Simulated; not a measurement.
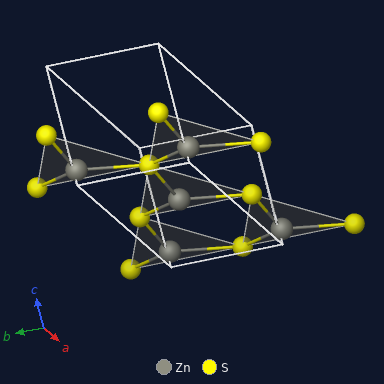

This polyhedral model is shown from a general direction. One conventional unit cell is outlined, and atoms on its boundary appear in each equivalent place. Some atoms of the next cells are drawn as well. Cell: a = 6.625 Å, b = 3.825 Å, c = 3.825 Å, α = 90.00°, β = 125.26°, γ = 90.00°.

Caption:

- The structure is one of ZnS.
- It belongs to space group Cm (No. 8) and has a base-centred monoclinic lattice.
- The cell has 4 atoms, namely 2 Zn, 2 S.
- The polyhedra are ZnS3 triangles; they share corners.
- Each Zn has three S in a trigonal planar arrangement at about 2.2 to 2.3 Å. Around each S lie three Zn in a trigonal planar arrangement at about 2.2 to 2.3 Å.
- The contacts within bonding distance build ZnS layers parallel to (001).

Provenance: a structure as deposited in the Crystallography Open Database. The cell was then strained or its atoms displaced on purpose. It went into a calculation with the program.

At this level of theory the cell isn't at rest (force components up to 0.8 eV/Å), so its distances can differ from those at equilibrium, the more so the softer the solid.

Cost: the r2SCAN single point behind this (2 atoms in its input) took 27 s (wall time) on one thread of Arm Neoverse V1, with a peak memory of 0.5 GiB. Command: `dft run input.yaml --threads 1 --pin off --max-ram 2560MiB --backend cpu --events-out ev --progress --plain --runs-dir out`. The host was shared with other jobs. The program was a development build.
